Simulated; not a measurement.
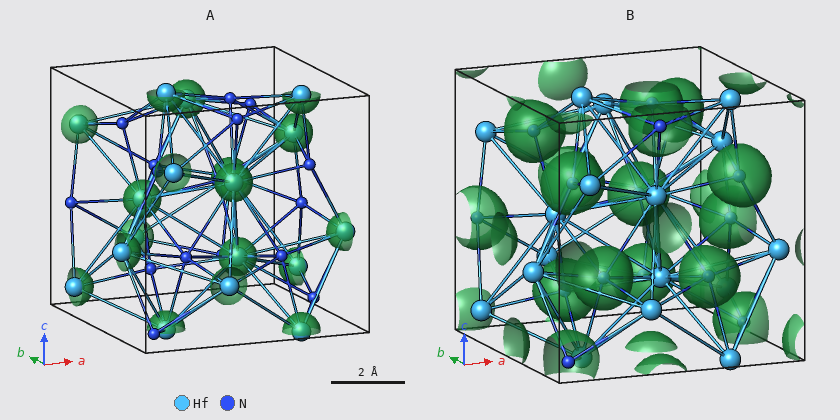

Hf₃N₄: densities of the states in two energy windows, as isosurfaces (each at a level of its own) in the conventional cell.

Space group I-43d; the calculation finds a residual pressure of about 2 GPa at this fixed cell.

These are results of DFT r2SCAN, scalar-relativistic, plane waves, PAW, not measurements.

The plotted fields are those of the smooth pseudo-waves, so they aren't physical inside the PAW spheres.

Question: Match the panels to the energy ranges (zero at the valence-band maximum): −11.68 to −11.31 eV and −0.6 to 0.0 eV.

Answer: Panel A: −11.68 to −11.31 eV, a separate group of bands, mainly Hf 4f (over 95 %).
Panel B: −0.6 to 0.0 eV, the top of the valence band, mainly N 2p (90 %).
The characters are Löwdin shares on a minimal set of atomic orbitals.

Cost of the run: 7 s on 4 threads of Intel(R) Xeon(R) Platinum 8488C (Sapphire Rapids) (shared host), peak memory 1.2 GiB.
